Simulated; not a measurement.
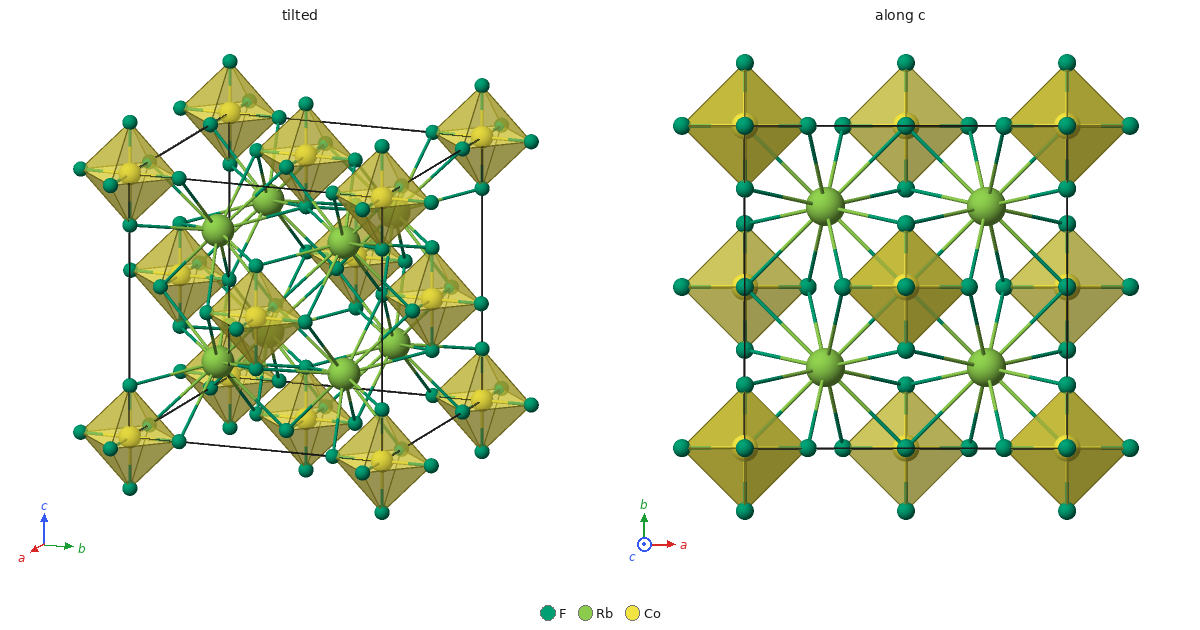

The figure gives a polyhedral picture of the atoms, viewed slightly off an axis and along the c axis. The conventional unit cell is drawn as a box. Some atoms of the next cells are drawn as well.

The bonds drawn are Co–F up to 2.08 Å, F–Rb up to 3.60 Å (cut-off distances).

The composition is Rb2CoF6.

Question: Describe the coordination of Rb.

Answer: Twelve F.

Question: To which atoms is each F bonded?

Answer: Four Rb and one Co in a distorted square pyramidal arrangement.

Question: What is the topology of the bonding, in broad terms?

Answer: With all bonds counted the structure is a three-dimensional framework. Leaving out the bonds to Rb, what remains is separate CoF6 groups.

Question: How do the coordination polyhedra connect to each other, and what are they?

Answer: The polyhedra are CoF6 octahedra; they share no atoms with one another.

The model is a structure as deposited in the Crystallography Open Database, scaled to 100.1 % of the listed volume; its atoms and cell weren't optimised. The program was used for an electronic-structure calculation on it.

At this level of theory the cell isn't at rest (compressed, at 20 GPa and force components up to 5.5 eV/Å), so its distances can differ from those at equilibrium, the more so the softer the solid.

The run behind this (9 atoms in its input) took 97 s of wall time on 2 threads (processor not recorded). The program was a development build.
